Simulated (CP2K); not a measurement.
# Single-point calculation of N

The run: single-point calculation of N (4 atoms in the cell). Method and program: with the settings of its input (CP2K 2026.2).

The structure derives from a Materials Project entry. The geometry comes from this level: r2scan-rvv10. It belongs to a series of runs on one base structure; here: CUTOFF = 280.

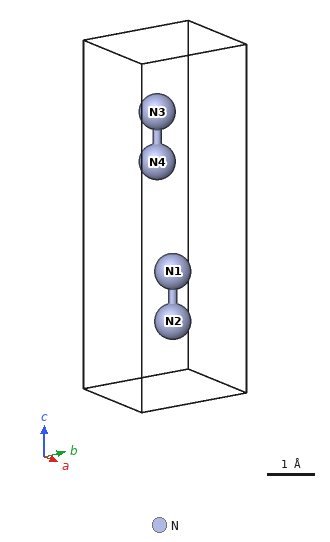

**Figure 1.** The input geometry (ball-and-stick view of the cell of the calculation, seen slightly off an axis; atoms are numbered from 1 in the order of the input).

The input:
```
&GLOBAL
 PROJECT run
 RUN_TYPE ENERGY_FORCE
 PRINT_LEVEL LOW
&END GLOBAL
&FORCE_EVAL
 METHOD QS
 STRESS_TENSOR ANALYTICAL
 &DFT
  BASIS_SET_FILE_NAME BASIS_MOLOPT
  POTENTIAL_FILE_NAME GTH_POTENTIALS
  &QS
   EXTRAPOLATION USE_GUESS
  &END QS
  &MGRID
   CUTOFF 280
   REL_CUTOFF 50
  &END MGRID
  &XC
   &XC_FUNCTIONAL PBE
   &END XC_FUNCTIONAL
  &END XC
  &KPOINTS
   SCHEME MONKHORST-PACK 5 5 3
   SYMMETRY F
   FULL_GRID F
  &END KPOINTS
  &SCF
   ADDED_MOS 10
   EPS_SCF 1e-6
   MAX_SCF 80
   &DIAGONALIZATION
   &END DIAGONALIZATION
   &MIXING
    METHOD BROYDEN_MIXING
    ALPHA 0.3
   &END MIXING
   &SMEAR
    METHOD FERMI_DIRAC
    ELECTRONIC_TEMPERATURE [K] 232
   &END SMEAR
   &PRINT
    &ITERATION_INFO
    &END ITERATION_INFO
   &END PRINT
  &END SCF
  &PRINT
   &BAND_STRUCTURE
    FILE_NAME bands.bs
    ADDED_MOS 6
    &KPOINT_SET
     UNITS B_VECTOR
     SPECIAL_POINT 0.00000000 0.00000000 0.00000000
     NPOINTS 0
    &END KPOINT_SET
    &KPOINT_SET
     UNITS B_VECTOR
     SPECIAL_POINT 0.50000000 0.00000000 0.00000000
     NPOINTS 0
    &END KPOINT_SET
    &KPOINT_SET
     UNITS B_VECTOR
     SPECIAL_POINT 0.33333333 0.33333333 0.00000000
     NPOINTS 0
    &END KPOINT_SET
    &KPOINT_SET
     UNITS B_VECTOR
     SPECIAL_POINT 0.00000000 0.00000000 0.50000000
     NPOINTS 0
    &END KPOINT_SET
    &KPOINT_SET
     UNITS B_VECTOR
     SPECIAL_POINT 0.50000000 0.00000000 0.50000000
     NPOINTS 0
    &END KPOINT_SET
    &KPOINT_SET
     UNITS B_VECTOR
     SPECIAL_POINT 0.33333333 0.33333333 0.50000000
     NPOINTS 0
    &END KPOINT_SET
    &KPOINT_SET
     UNITS B_VECTOR
     SPECIAL_POINT 0.14583300 0.16666700 0.00000000
     NPOINTS 0
    &END KPOINT_SET
    &KPOINT_SET
     UNITS B_VECTOR
     SPECIAL_POINT 0.00000000 0.50000000 0.00000000
     NPOINTS 0
    &END KPOINT_SET
   &END BAND_STRUCTURE
  &END PRINT
 &END DFT
 &SUBSYS
  &CELL
   A 3.58042022 0.00000000 0.00000000
   B -1.79021011 3.10073487 0.00000000
   C 0.00000000 0.00000000 7.64151398
  &END CELL
  &COORD
   SCALED
   N 0.33333333 0.66666667 0.32157079
   N 0.33333333 0.66666667 0.17842921
   N 0.66666667 0.33333333 0.82157079
   N 0.66666667 0.33333333 0.67842921
  &END COORD
  &KIND N
   BASIS_SET SZV-MOLOPT-SR-GTH
   POTENTIAL GTH-PBE
  &END KIND
 &END SUBSYS
 &PRINT
  &STRESS_TENSOR
  &END STRESS_TENSOR
  &FORCES
  &END FORCES
 &END PRINT
&END FORCE_EVAL
```

Command:
```bash
cp2k.psmp -i run.inp
```

What the program printed:
```
j3i6kq

 CP2K| version string:                                       CP2K version 2026.2
 CP2K|            -lib tblite libvori libbqb
 CP2K| Input file name                                                   run.inp

 GLOBAL| Force Environment number                                              1
 GLOBAL| Cholesky decomposition library                                ScaLAPACK
 GLOBAL| Direct generalized diagonalization requested                          F
 GLOBAL| Matrix multiplication library                                 ScaLAPACK

 GENERATE|  Preliminary Number of Bonds generated:                             0
 GENERATE|  Achieved consistency in connectivity generation.

 *******************************************************************************
 *******************************************************************************
 **                                                                           **
 **     #####                         ##              ##                      **
 **    ##   ##            ##          ##              ##                      **
 **   ##     ##                       ##            ######                    **
 **   ##     ##  ##   ##  ##   #####  ##  ##   ####   ##    #####    #####    **
 **   ##     ##  ##   ##  ##  ##      ## ##   ##      ##   ##   ##  ##   ##   **
 **   ##  ## ##  ##   ##  ##  ##      ####     ###    ##   ######   ######    **
 **    ##  ###   ##   ##  ##  ##      ## ##      ##   ##   ##       ##        **
 **     #######   #####   ##   #####  ##  ##  ####    ##    #####   ##        **
 **           ##                                                    ##        **
 **                                                                           **
 **                                                ... make the atoms dance   **
 **                                                                           **
 **                      J. Chem. Phys. 152, 194103 (2020)                    **
 **                                                                           **
 *******************************************************************************

 *** available. The full set of unoccupied MOs will be used. Use           ***
 *** 'ADDED_MOS -1' to always use all available MOs and to get rid of this ***
 *** warning.                                                              ***

 TOTAL NUMBERS AND MAXIMUM NUMBERS

  Total number of            - Atomic kinds:                                   1
                             - Atoms:                                          4
                             - Shell sets:                                     4
                             - Shells:                                         8
                             - Primitive Cartesian functions:                 20
                             - Cartesian basis functions:                     16
                             - Spherical basis functions:                     16

  Maximum angular momentum of- Orbital basis functions:                        1
                             - Local part of the GTH pseudopotential:          2
                             - Non-local part of the GTH pseudopotential:      0

 SCF PARAMETERS         Density guess:                                    ATOMIC
                        --------------------------------------------------------
                        max_scf:                                              80
                        max_scf_history:                                       0
                        max_diis:                                              4
                        --------------------------------------------------------
                        eps_scf:                                        1.00E-06
                        eps_scf_history:                                0.00E+00
                        eps_diis:                                       1.00E-01
                        eps_eigval:                                     1.00E-05
                        --------------------------------------------------------
                        level_shift [a.u.]:                             0.000000
                        added MOs                                         6    0
                        --------------------------------------------------------
                        Mixing method:                            BROYDEN_MIXING
                                                charge density mixing in g-space
                        --------------------------------------------------------
                        Smear method:                                FERMI_DIRAC
                        Electronic temperature [K]:                        232.0
                        Electronic temperature [a.u.]:                  7.35E-04
                        Accuracy threshold:                             1.00E-10
                        --------------------------------------------------------
                        No outer SCF

 Extrapolation method: initial_guess

 Number of electrons:                                                         20
 Number of occupied orbitals:                                                 10
 Number of molecular orbitals:                                                16

 Number of orbital functions:                                                 16
 Number of independent orbital functions:                                     16

 SCF WAVEFUNCTION OPTIMIZATION

  ------------------------------------------------------------------------------
     1 NoMix/Diag. 0.30E+00    0.1     0.75848796       -39.1925575341 -3.92E+01
     2 Broy./Diag. 0.30E+00    0.2     0.03600847       -40.7811925643 -1.59E+00
     3 Broy./Diag. 0.30E+00    0.2     0.09620664       -39.5704151867  1.21E+00
     4 Broy./Diag. 0.30E+00    0.2     0.00120961       -39.5118640846  5.86E-02
     5 Broy./Diag. 0.30E+00    0.2     0.00455053       -39.3994844886  1.12E-01
     6 Broy./Diag. 0.30E+00    0.2     0.00003171       -39.3986929934  7.91E-04
     7 Broy./Diag. 0.30E+00    0.2     0.00006034       -39.4009484616 -2.26E-03
     8 Broy./Diag. 0.30E+00    0.2     0.00000108       -39.4010102390 -6.18E-05
     9 Broy./Diag. 0.30E+00    0.2     0.00000161       -39.4011903899 -1.80E-04
    10 Broy./Diag. 0.30E+00    0.2     0.00000010       -39.4011926649 -2.28E-06

  *** SCF run converged in    10 steps ***

  Electronic density on regular grids:        -19.9999999889        0.0000000111
  Core density on regular grids:               19.9999999992       -0.0000000008
  Total charge density on r-space grids:        0.0000000103
  Total charge density g-space grids:           0.0000000103

  Overlap energy of the core charge distribution:               0.00000629147169
  Self energy of the core charge distribution:                -99.40247535898159
  Core Hamiltonian energy:                                     28.01229318257521
  Hartree energy:                                              41.73568434291558
  Exchange-correlation energy:                                 -9.74670112285544
  Electronic entropic energy:                                  -0.00000000000000
  Fermi energy:                                                -0.03188590099389

  Total energy:                                               -39.40119266487455
  Total energy (extrapolated to T->0):                        -39.40119266487455

 KPOINTS| Band Structure Calculation
 KPOINTS| Number of k-point sets                                               8
 KPOINTS| Number of added MOs/bands                                            6
 KPOINTS| Number of k-points in set    1                                       1
 KPOINTS| In units of b-vector [2pi/Bohr]
 KPOINTS| Special point     1 not specifi     0.000000     0.000000     0.000000
 KPOINTS| Time for k-point line                                            0.001
 KPOINTS| Number of k-points in set    2                                       1
 KPOINTS| In units of b-vector [2pi/Bohr]
 KPOINTS| Special point     1 not specifi     0.500000     0.000000     0.000000
 KPOINTS| Time for k-point line                                            0.001
 KPOINTS| Number of k-points in set    3                                       1
 KPOINTS| In units of b-vector [2pi/Bohr]
 KPOINTS| Special point     1 not specifi     0.333333     0.333333     0.000000
 KPOINTS| Time for k-point line                                            0.001
 KPOINTS| Number of k-points in set    4                                       1
 KPOINTS| In units of b-vector [2pi/Bohr]
 KPOINTS| Special point     1 not specifi     0.000000     0.000000     0.500000
 KPOINTS| Time for k-point line                                            0.001
 KPOINTS| Number of k-points in set    5                                       1
 KPOINTS| In units of b-vector [2pi/Bohr]
 KPOINTS| Special point     1 not specifi     0.500000     0.000000     0.500000
 KPOINTS| Time for k-point line                                            0.001
 KPOINTS| Number of k-points in set    6                                       1
 KPOINTS| In units of b-vector [2pi/Bohr]
 KPOINTS| Special point     1 not specifi     0.333333     0.333333     0.500000
 KPOINTS| Time for k-point line                                            0.001
 KPOINTS| Number of k-points in set    7                                       1
 KPOINTS| In units of b-vector [2pi/Bohr]
 KPOINTS| Special point     1 not specifi     0.145833     0.166667     0.000000
 KPOINTS| Time for k-point line                                            0.001
 KPOINTS| Number of k-points in set    8                                       1
 KPOINTS| In units of b-vector [2pi/Bohr]
 KPOINTS| Special point     1 not specifi     0.000000     0.500000     0.000000
 KPOINTS| Time for k-point line                                            0.001

 ENERGY| Total FORCE_EVAL ( QS ) energy [hartree]            -39.401196071077202

 FORCES| Atomic forces [hartree/bohr]
 FORCES|   Atom     x               y               z               |f|
 FORCES|      1  3.25952736E-06 -1.88188466E-06  3.84482988E-01   3.84482988E-01
 FORCES|      2  3.25944028E-06 -1.88183439E-06 -3.84483117E-01   3.84483117E-01
 FORCES|      3 -3.25944028E-06  1.88183439E-06  3.84483117E-01   3.84483117E-01
 FORCES|      4 -3.25952735E-06  1.88188466E-06 -3.84482988E-01   3.84482988E-01
 FORCES| Sum     3.60654855E-15  1.31188378E-15 -2.66453526E-15
 FORCES| Total atomic force                                       4.67204234E-15

 STRESS| Analytical stress tensor [bar]
 STRESS|                        x                   y                   z
 STRESS|      x        4.80762209366E+03  -1.38052039264E+01   5.66345768216E-06
 STRESS|      y       -1.38052039264E+01   4.79168118825E+03  -3.27633620832E-06
 STRESS|      z        5.66345768216E-06  -3.27633620832E-06   8.16011959120E+05
 STRESS| 1/3 Trace                                             2.75203754134E+05
 STRESS| Determinant                                           1.87979793335E+13

 STRESS| Eigenvectors and eigenvalues of the analytical stress tensor [bar]
 STRESS|                        1                   2                   3
 STRESS| Eigenvalues   4.78371075730E+03   4.81559252461E+03   8.16011959120E+05
 STRESS|      x           0.499999658918      0.866025600708      0.000000000007
 STRESS|      y           0.866025600708     -0.499999658918     -0.000000000004
 STRESS|      z           0.000000000000     -0.000000000008      1.000000000000
```

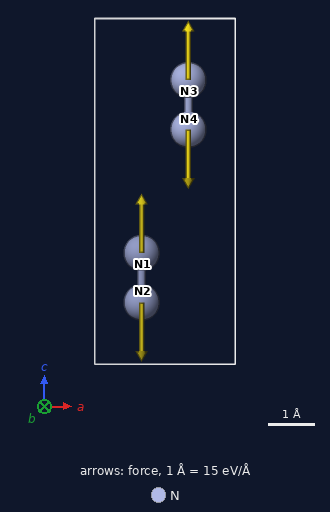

**Figure 2.** Forces on the atoms as yellow arrows (ball-and-stick view of the cell of the calculation, along the b axis; atoms are numbered from 1 in the order of the input). The largest act on all 4 N atoms (19.77 eV/Å). The geometry is not a stationary point of this energy.

Summary:

- outcome: converged
- space group (tolerance 0.01 Å): P6₃/mmc (194)
- electrons treated: 20
- free energy: −1072.1612 eV
- band gap: 6.19 eV
- pressure: 27.52 GPa
- largest force (length of the vector): 19.771 eV/Å
- hardware: 2 threads of Arm Neoverse V2, 24 GiB of memory available, shared host
- wall time: 2.2 s (CPU time 4 s)
- peak memory: 0.21 GiB

Settings noted for this run: CUTOFF = 280.
